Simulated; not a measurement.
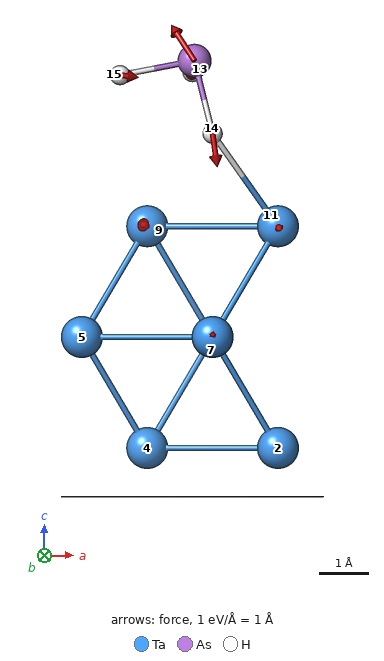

Starting geometry of a slab of composition Ta$_{12}$AsH$_{3}$ (cut from the Im-3m phase) with the computed forces as red arrows. Style: ball-and-stick. Shown: the cell of the calculation, outlined in the plane, without the vacuum (origin shifted), along the b axis.

Case: 1 AsH3 a cell, tilted, over a bridge Ta-Ta site. The slab is the (1 1 0) face of Ta with AsH3 on it. 4 atoms are held fixed.

All numbers below come from DFT PBE+D3(BJ), scalar-relativistic, plane waves, PAW. Settings: plane-wave cutoff 420 eV; k-point mesh 4 × 4 × 1; occupations gaussian; smearing width 0.1 eV; no spin polarisation; dipole correction; atoms relaxed in a fixed cell; force threshold 0.04 eV/Å; at most 100 steps.

Q: What follows when this structure is relaxed?

A: It isn't relaxed: the largest force vector, on the As atom, is 0.98 eV/Å. The final displacements have little in common with the starting forces (cosine between the two patterns 0.00). The atom that moves furthest is an H atom (3.26 Å at 48° to the normal (−c side)). By element the largest moves are H 3.26 Å, As 2.86 Å, Ta 0.16 Å. The cell doesn't change. Near-neighbour distances that change, for instance: H–Ta 4.909 → 1.967 Å, As–Ta 5.697 → 3.017 Å, As–Ta 5.183 → 2.568 Å, H–Ta 4.407 → 2.020 Å. New near contacts form, among them: As–Ta (3.86 → 2.81 Å), As–Ta (3.89 → 2.57 Å), As–Ta (5.18 → 2.57 Å), H–Ta (3.00 → 1.97 Å). Near contacts open, among them: As–H (1.56 → 2.74 Å), As–H (1.56 → 3.43 Å). Bond angles that change, for instance: Ta–H–Ta 81.7° → 111.3°, Ta–Ta–Ta 180.0° → 173.7°, Ta–Ta–Ta 109.5° → 104.0°. Over 31 geometry steps the energy falls by 5.344 eV per cell of the calculation. Largest force component left free by the constraints: 0.75 eV/Å at the start, 0.0068 eV/Å at the end. Cost: 15 min on 4 threads of Arm Neoverse V2, on a shared host, peak memory 2.2 GiB.

Limits of the set-up: the periodic images lie only 5.7 Å apart, so the values are limited by the cell's size.
